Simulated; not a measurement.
## Geometry relaxation of GeSe2 (part 1 of 2)

- system: GeSe2 (I-42d, 6 atoms in the cell)
- method: DFT r2SCAN, scalar-relativistic, plane waves, PAW, no spin polarisation

The structure was made by swapping elements on the sites of another compound; it need not be a known phase. It belongs to a series of runs on one base structure; here: S -> Se, Si -> Ge on all its sites, cell and atoms relaxed.

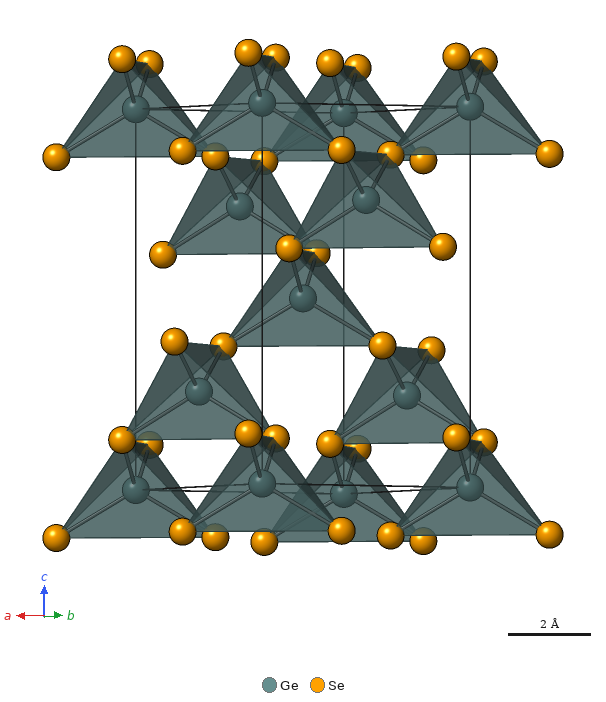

The input geometry (polyhedral view of the cell 2 times as large as that of the calculation, set on its symmetry axes, seen at an oblique angle; polyhedra are completed across the faces of the cell). An atom can appear more than once, as a periodic image.

**The input**
```yaml
crystal:
  lattice:
    - [-2.9936741961, 2.9936741961, 4.6876596773]
    - [2.9936741961, -2.9936741961, 4.6876596773]
    - [2.9936741961, 2.9936741961, -4.6876596773]
  atoms:
    - { symbol: Ge, position: [0.0, 0.0, 0.0] }
    - { symbol: Ge, position: [0.75, 0.25, 0.5] }
    - { symbol: Se, position: [0.375, 0.3427107278, 0.4677107278] }
    - { symbol: Se, position: [0.6572892722, 0.125, 0.0322892722] }
    - { symbol: Se, position: [0.875, 0.9072892722, 0.5322892722] }
    - { symbol: Se, position: [0.0927107278, 0.625, 0.9677107278] }
basis:
  ecutwfc: 500
kpoints:
  mp_grid: { grid: [6, 6, 6] }
hamiltonian:
  xc: r2scan
scf:
  occupations: { method: gaussian, width: 0.1 }
output:
  forces: true
  stress: true
  eigenvalues: true
relax:
  adjacent_minimum: "off"
  f_tol: 0.05
  max_steps: 60
  cell: { stress_tol: 0.5 }
```

Launch command:
```bash
dft run input.yaml --threads 1 --pin off --max-ram 2560MiB --backend cpu --events-out ev --progress --plain --runs-dir out
```

**Output**
```
Engine: dft, aarch64-unknown-linux-gnu
Pseudopotentials: kind: paw
Pseudopotential: Ge, paw, valence charge 14, recommended cutoff 500 eV (meta_gga), Ge.paw
Pseudopotential: Se, paw, valence charge 16, recommended cutoff 500 eV (meta_gga), Se.paw
Functional definition: r2SCAN
  parameter k0 = 0.174
  parameter k1 = 0.065
  parameter a1 = 4.9479
  exchange = r2scan_x(k0 = k0, k1 = k1, a1 = a1)
  correlation = r2scan_c
Crystal: 6 atoms, lattice volume = 168.045 Å³
Basis set: ecut = 500 eV, 4273 PW (Γ), exchange–correlation on 192×192×192 points (64 copies of the dense FFT grid, shifted against one another)
Bands: 56, of which v1, the nominal top of the filled ones, is band 46 counted from 1 (45 counted from 0)
Symmetry: 8 space group operations
Space group: I-42d (ITA 122), of the structure as read, at distance tolerance 5.5e-5 Å
k-points: 30 of 216 (time reversal used)
Non-local potential: Ge, projectors of the file, l = 0: 2, l = 1: 2, l = 2: 3, l = 3: 1
Non-local potential: Se, projectors of the file, l = 0: 2, l = 1: 2, l = 2: 3, l = 3: 1
PAW form: soft (Blöchl's): semilocal exchange-correlation on the pseudo side does not see the compensation charge
PAW frozen core: Ge, regenerated for the run's functional (the file was generated under x = pbe(κ = 0.804, μ = 0.2195149727645171), c = pbe(β = 0.06672455060314922))
PAW frozen core: Se, regenerated for the run's functional (the file was generated under x = pbe(κ = 0.804, μ = 0.2195149727645171), c = pbe(β = 0.06672455060314922))
PAW one-centre angular grid: Ge, 590 points (default); XC on 160 Gauss nodes
PAW one-centre angular grid: Se, 590 points (default); XC on 160 Gauss nodes
Initial density: superposition of atomic densities (neutral atoms: chi_scale 0, normalization atom), corrected by the library's trained network
Initial wavefunctions: pseudopotential atomic-orbital guess
Functional: x = r2scan, c = r2scan; τ floored in thin density (d = 2e-4 eV/Å³)
SCF iter   1: F=—  HF=-30519.932765 eV  |F-HF|=—  |Δ(HF+E_count)|=         —  Δρ=4.41e-3  dr2=2.32e-2  dr2_τ=2.21e-2  ethr=1.77e-3  ⟨swp⟩=6.6  Hψ=6330  notcnv=0
preconditioner: auto → Resta (q_TF=auto, 2.468 Å⁻¹)  ε∞=3.1  [insulator: Δε(μ)=2.597 eV  Ē_g=11.270 eV  σ=0.100 eV  W_gap=1.00  n_scr=50 (ndim 8)  ℏωp=16.2 eV  f_vac=0.178  D(μ)=0.00/eV (n_scr^D=0)  ε∞_Penn≈3.1]
SCF iter   2: F=—  HF=-30519.957288 eV  |F-HF|=—  |Δ(HF+E_count)|=   2.45e-2  Δρ=1.79e-3  dr2=6.57e-3  dr2_τ=1.10e-4  ethr=2.52e-5  ⟨swp⟩=2.0  Hψ=3532  notcnv=0  defer=98
SCF iter   3: F=—  HF=-30519.957126 eV  |F-HF|=—  |Δ(HF+E_count)|=   1.62e-4  Δρ=9.12e-4  dr2=1.04e-3  dr2_τ=1.35e-5  ethr=7.15e-6  ⟨swp⟩=2.0  Hψ=2059  notcnv=0  defer=98
SCF iter   4: F=—  HF=-30519.957242 eV  |F-HF|=—  |Δ(HF+E_count)|=   1.16e-4  Δρ=1.96e-4  dr2=5.81e-5  dr2_τ=1.59e-6  ethr=1.14e-6  ⟨swp⟩=2.0  Hψ=2362  notcnv=0  defer=98
SCF iter   5: F=—  HF=-30519.957249 eV  |F-HF|=—  |Δ(HF+E_count)|=   6.22e-6  Δρ=6.99e-5  dr2=9.04e-6  dr2_τ=1.48e-7  ethr=6.31e-8  ⟨swp⟩=2.0  Hψ=2962  notcnv=0  defer=98
SCF iter   6: F=—  HF=-30519.957252 eV  |F-HF|=—  |Δ(HF+E_count)|=   3.29e-6  Δρ=1.90e-5  dr2=8.20e-7  dr2_τ=9.95e-9  ethr=9.83e-9  ⟨swp⟩=3.0  Hψ=2962  notcnv=0  defer=98
SCF iter   7: F=-30519.957253 eV  HF=-30519.957253 eV  |F-HF|=1.57e-8  |Δ(HF+E_count)|=   6.70e-7  Δρ=4.92e-6  dr2=4.00e-8  dr2_τ=8.47e-10  ethr=1.09e-10  ⟨swp⟩=8.3  Hψ=7381  notcnv=0
SCF 1 converged in 7 iterations: F = -30519.957253 eV  dr2 = 4.00e-8
  greatest PAW one-centre occupation: 1.000 electrons in one spin orbital (limit 2), on the Se atom at site 4 (counted from 0), in its partial waves of l = 2
relax step   1: F+E_penalty+E_count = -30519.95725265 eV  Δ(F+E_penalty+E_count) = +0.000e0 eV  max|allowed force component| = 1.065e0 eV/Å  Δτ_max = 0.0000 Å  P = +4.536 GPa  Ω = 168.045 Å³  (7 SCF iters, dr2 threshold 1.00e-7 eV, accepted)
Crystal: 6 atoms, lattice volume = 167.626 Å³
Basis set: ecut = 500 eV, 4265 PW (Γ), exchange–correlation on 192×192×192 points (64 copies of the dense FFT grid, shifted against one another)
Initial density: handed on by an earlier stage of this run
Initial wavefunctions: those handed on with the density
iter 1 solved again at ethr=3.11e-5 eV; its pass at ethr=3.10e-3 eV (dr2=2.86e-2 eV) is discarded
SCF iter   1: F=—  HF=-30520.213634 eV  |F-HF|=—  |Δ(HF+E_count)|=         —  Δρ=5.61e-3  dr2=2.87e-2  dr2_τ=1.06e-1  ethr=3.11e-5  ⟨swp⟩=2.0  Hψ=6863  notcnv=0
preconditioner: auto → Resta (q_TF=auto, 2.469 Å⁻¹)  ε∞=3.2  [insulator: Δε(μ)=1.997 eV  Ē_g=10.886 eV  σ=0.100 eV  W_gap=1.00  n_scr=50 (ndim 8)  ℏωp=16.2 eV  f_vac=0.150  D(μ)=0.00/eV (n_scr^D=0)  ε∞_Penn≈3.2]
SCF iter   2: F=—  HF=-30520.182277 eV  |F-HF|=—  |Δ(HF+E_count)|=   3.14e-2  Δρ=3.22e-3  dr2=9.14e-3  dr2_τ=1.44e-4  ethr=3.11e-5  ⟨swp⟩=2.0  Hψ=2460  notcnv=0
SCF iter   3: F=—  HF=-30520.185992 eV  |F-HF|=—  |Δ(HF+E_count)|=   3.72e-3  Δρ=4.98e-4  dr2=3.89e-4  dr2_τ=1.89e-5  ethr=9.93e-6  ⟨swp⟩=2.0  Hψ=2421  notcnv=0
SCF iter   4: F=—  HF=-30520.186106 eV  |F-HF|=—  |Δ(HF+E_count)|=   1.14e-4  Δρ=2.09e-4  dr2=6.28e-5  dr2_τ=1.56e-6  ethr=4.23e-7  ⟨swp⟩=2.0  Hψ=3060  notcnv=0
SCF iter   5: F=—  HF=-30520.186138 eV  |F-HF|=—  |Δ(HF+E_count)|=   3.24e-5  Δρ=5.70e-5  dr2=7.79e-6  dr2_τ=2.08e-7  ethr=6.83e-8  ⟨swp⟩=2.0  Hψ=3060  notcnv=0
SCF iter   6: F=—  HF=-30520.186143 eV  |F-HF|=—  |Δ(HF+E_count)|=   4.09e-6  Δρ=2.11e-5  dr2=8.65e-7  dr2_τ=1.32e-8  ethr=8.47e-9  ⟨swp⟩=2.0  Hψ=3060  notcnv=0
SCF iter   7: F=-30520.186143 eV  HF=-30520.186143 eV  |F-HF|=3.51e-7  |Δ(HF+E_count)|=   8.63e-7  Δρ=1.06e-5  dr2=1.72e-7  dr2_τ=2.28e-9  ethr=6.52e-10  ⟨swp⟩=5.7  Hψ=6546  notcnv=0
SCF 2 converged in 7 iterations: F = -30520.186143 eV  dr2 = 1.72e-7
  greatest PAW one-centre occupation: 1.000 electrons in one spin orbital (limit 2), on the Se atom at site 5 (counted from 0), in its partial waves of l = 2
relax step   2: F+E_penalty+E_count = -30520.18614303 eV  Δ(F+E_penalty+E_count) = -2.289e-1 eV  max|allowed force component| = 2.834e-2 eV/Å  Δτ_max = 0.1081 Å  P = +0.418 GPa  Ω = 167.626 Å³  energy of the carried Pulay correction = +4.676e-5 eV  (7 SCF iters, dr2 threshold 6.00e-7 eV, accepted)
Crystal: 6 atoms, lattice volume = 170.206 Å³
Basis set: ecut = 500 eV, 4313 PW (Γ), exchange–correlation on 192×192×192 points (64 copies of the dense FFT grid, shifted against one another)
iter 1 solved again at ethr=2.19e-6 eV; its pass at ethr=3.10e-3 eV (dr2=2.01e-3 eV) is discarded
SCF iter   1: F=—  HF=-30520.182441 eV  |F-HF|=—  |Δ(HF+E_count)|=         —  Δρ=8.78e-4  dr2=1.90e-3  dr2_τ=1.92e-3  ethr=2.19e-6  ⟨swp⟩=2.0  Hψ=7494  notcnv=0
preconditioner: auto → Resta (q_TF=auto, 2.462 Å⁻¹)  ε∞=3.2  [insulator: Δε(μ)=2.042 eV  Ē_g=10.868 eV  σ=0.100 eV  W_gap=1.00  n_scr=50 (ndim 8)  ℏωp=16.1 eV  f_vac=0.160  D(μ)=0.00/eV (n_scr^D=0)  ε∞_Penn≈3.2]
SCF iter   2: F=—  HF=-30520.188974 eV  |F-HF|=—  |Δ(HF+E_count)|=   6.53e-3  Δρ=5.20e-4  dr2=3.68e-4  dr2_τ=6.10e-6  ethr=2.06e-6  ⟨swp⟩=2.0  Hψ=2460  notcnv=0
SCF iter   3: F=—  HF=-30520.188989 eV  |F-HF|=—  |Δ(HF+E_count)|=   1.52e-5  Δρ=2.49e-4  dr2=8.96e-5  dr2_τ=1.78e-6  ethr=4.00e-7  ⟨swp⟩=3.0  Hψ=2460  notcnv=0
SCF iter   4: F=—  HF=-30520.189011 eV  |F-HF|=—  |Δ(HF+E_count)|=   2.17e-5  Δρ=4.85e-5  dr2=3.34e-6  dr2_τ=1.01e-7  ethr=9.74e-8  ⟨swp⟩=2.0  Hψ=2460  notcnv=0
SCF iter   5: F=—  HF=-30520.189011 eV  |F-HF|=—  |Δ(HF+E_count)|=   1.41e-7  Δρ=1.92e-5  dr2=6.06e-7  dr2_τ=1.13e-8  ethr=6.52e-10  ⟨swp⟩=6.1  Hψ=7269  notcnv=0
SCF iter   6: F=-30520.189011 eV  HF=-30520.189011 eV  |F-HF|=2.32e-8  |Δ(HF+E_count)|=   5.64e-7  Δρ=4.40e-6  dr2=3.76e-8  dr2_τ=7.85e-10  ethr=6.52e-10  ⟨swp⟩=5.0  Hψ=5951  notcnv=0
SCF 3 converged in 6 iterations: F = -30520.189011 eV  dr2 = 3.76e-8
relax step   3: F+E_penalty+E_count = -30520.18901129 eV  Δ(F+E_penalty+E_count) = -2.868e-3 eV  max|allowed force component| = 1.027e-2 eV/Å  Δτ_max = 0.0109 Å  P = -0.009 GPa  Ω = 170.206 Å³  energy of the carried Pulay correction = -2.397e-4 eV  (6 SCF iters, dr2 threshold 6.00e-7 eV, accepted)
Initial wavefunctions: pseudopotential atomic-orbital guess (no wavefunctions were taken with the density)
iter 1 solved again at ethr=5.88e-8 eV; its pass at ethr=3.10e-3 eV (dr2=5.41e-5 eV) is discarded
SCF iter   1: F=—  HF=-30520.189139 eV  |F-HF|=—  |Δ(HF+E_count)|=         —  Δρ=7.65e-5  dr2=2.14e-7  dr2_τ=6.69e-8  ethr=5.88e-8  ⟨swp⟩=3.1  Hψ=9878  notcnv=0
preconditioner: auto → Resta (q_TF=auto, 2.462 Å⁻¹)  ε∞=3.2  [insulator: Δε(μ)=2.033 eV  Ē_g=10.873 eV  σ=0.100 eV  W_gap=1.00  n_scr=50 (ndim 8)  ℏωp=16.1 eV  f_vac=0.158  D(μ)=0.00/eV (n_scr^D=0)  ε∞_Penn≈3.2]
SCF iter   2: F=—  HF=-30520.189251 eV  |F-HF|=—  |Δ(HF+E_count)|=   1.13e-4  Δρ=3.88e-5  dr2=7.39e-8  dr2_τ=7.52e-7  ethr=2.33e-10  ⟨swp⟩=2.2  Hψ=3039  notcnv=0
SCF iter   3: F=—  HF=-30520.189262 eV  |F-HF|=—  |Δ(HF+E_count)|=   1.09e-5  Δρ=8.16e-6  dr2=6.99e-9  dr2_τ=3.26e-8  ethr=8.03e-11  ⟨swp⟩=2.0  Hψ=2160  notcnv=0
SCF iter   4: F=-30520.189263 eV  HF=-30520.189263 eV  |F-HF|=6.31e-9  |Δ(HF+E_count)|=   4.94e-7  Δρ=1.13e-6  dr2=8.79e-10  dr2_τ=4.89e-10  ethr=6.52e-12  ⟨swp⟩=6.0  Hψ=5913  notcnv=0
SCF 4 converged in 4 iterations: F = -30520.189263 eV  dr2 = 8.79e-10
relax step   4: F+E_penalty+E_count = -30520.18926274 eV  Δ(F+E_penalty+E_count) = -2.515e-4 eV  max|allowed force component| = 1.024e-2 eV/Å  Δτ_max = 0.0000 Å  P = -0.008 GPa  Ω = 170.206 Å³  stress off target by 7.15e-2 GPa  SCF on the basis re-selected at this cell (its energy is not comparable with the rows above)  (4 SCF iters)
```

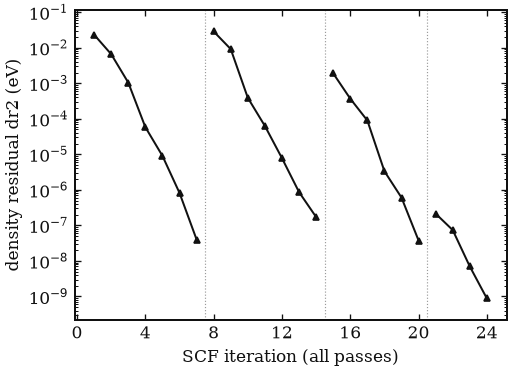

Convergence of the self-consistent field: density residual dr2 against the SCF iteration. The dotted lines part the SCF passes of the relaxation: geometry steps, rejected trials and re-solves on a re-selected basis. The passes take 7, 7, 6 and 4 iterations.

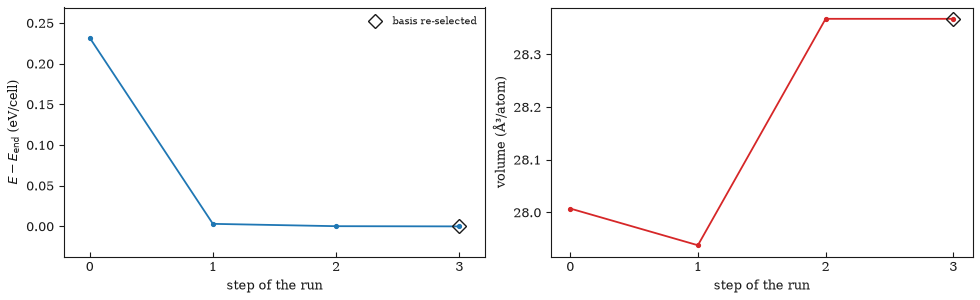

Progress of the relaxation, step by step (the first geometry is step 0 here and step 1 in the log).

Time and hardware: the r2SCAN cell relaxation behind this (6 atoms in its input) took 3.7 min of wall time on one thread of Arm Neoverse V1, with a peak memory of 0.94 GiB. The host was shared with other jobs. The program was a development build.
